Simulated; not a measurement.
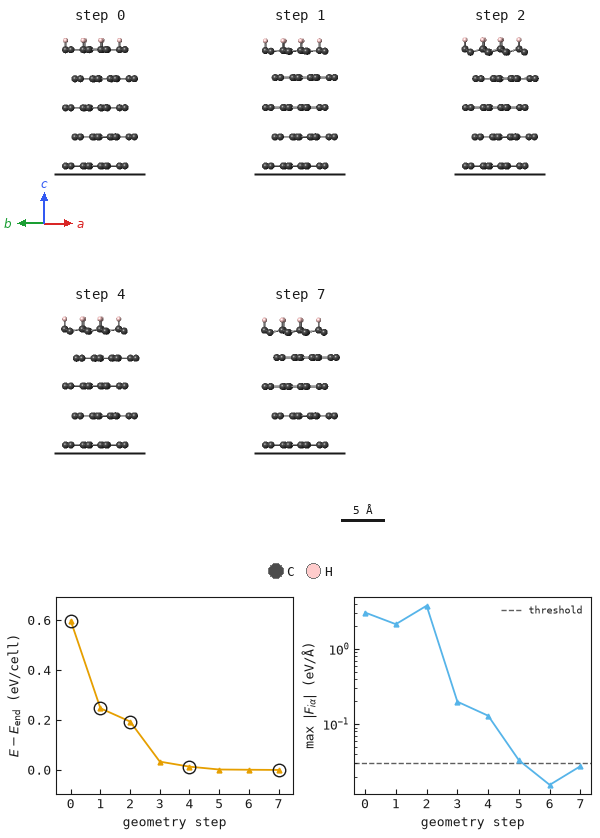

Frames of a constrained relaxation of a slab of composition HC10 (cut from the Fmmm phase), marked on the history of the run. A ball-and-stick model of the 2 × 3 repeat of the cell, outlined in the plane, without the vacuum, seen from a free direction.

Case: H put at a top C site. The slab is the (0 0 1) face of C with H on it. 4 atoms are held fixed.

Theory: DFT PBE+D3(BJ), scalar-relativistic, plane waves, PAW. (plane-wave cutoff 420 eV; k-point mesh 12 × 12 × 1; occupations gaussian; smearing width 0.1 eV; no spin polarisation; dipole correction; atoms relaxed in a fixed cell; force threshold 0.03 eV/Å; at most 70 steps)

What happens along the run?

Answer. After 7 geometry steps the energy has fallen by 0.598 eV per cell of the calculation. The largest force component goes from 3.1 to 0.028 eV/Å. The largest move is that of a C atom, 0.51 Å at 30° to the normal (−c side). Largest moves by element: C 0.51 Å, H 0.27 Å. The lattice vectors keep their values. Near-neighbour distances that change, for instance: C–H 1.080 → 1.175 Å, C–C 1.423 → 1.448 Å. Among the angles between lasting bonds that change: C–C–H 90.0° → 100.6°, C–C–C 120.0° → 116.7°. From step 0 to 1: a C atom moves most (0.19 Å), energy −0.351 eV per cell of the calculation. From step 1 to 2: C atoms move most (0.20 Å), energy −53.2 meV per cell of the calculation. From step 2 to 4: C atoms move most (0.19 Å), energy −0.181 eV per cell of the calculation. From step 4 to 7: a C atom moves most (0.14 Å), energy −13.2 meV per cell of the calculation.

```json
{"step": "0", "E − E(0), meV/atom": "0.00", "largest force component, eV/Å": "3.0565"}
{"step": "1", "E − E(0), meV/atom": "-31.92", "largest force component, eV/Å": "2.1377"}
{"step": "2", "E − E(0), meV/atom": "-36.76", "largest force component, eV/Å": "3.7671"}
{"step": "3", "E − E(0), meV/atom": "-51.35", "largest force component, eV/Å": "0.1987"}
{"step": "4", "E − E(0), meV/atom": "-53.18", "largest force component, eV/Å": "0.1292"}
{"step": "5", "E − E(0), meV/atom": "-54.22", "largest force component, eV/Å": "0.0329"}
{"step": "6", "E − E(0), meV/atom": "-54.31", "largest force component, eV/Å": "0.0155"}
{"step": "7", "E − E(0), meV/atom": "-54.38", "largest force component, eV/Å": "0.0275"}
```

Limits of the set-up: the periodic images lie only 2.5 Å apart, so the values are limited by the cell's size.

Time and hardware: the PBE+D3(BJ) relaxation behind this (11 atoms in its input) took 2 min of wall time on one thread of Intel Xeon 6975P-C (Granite Rapids), with a peak memory of 0.55 GiB. The command was `dft run input.yaml --threads 1 --pin off --max-ram 2560MiB --backend cpu --events-out ev --progress --plain --runs-dir out`. The host was shared, and the program was a development build.
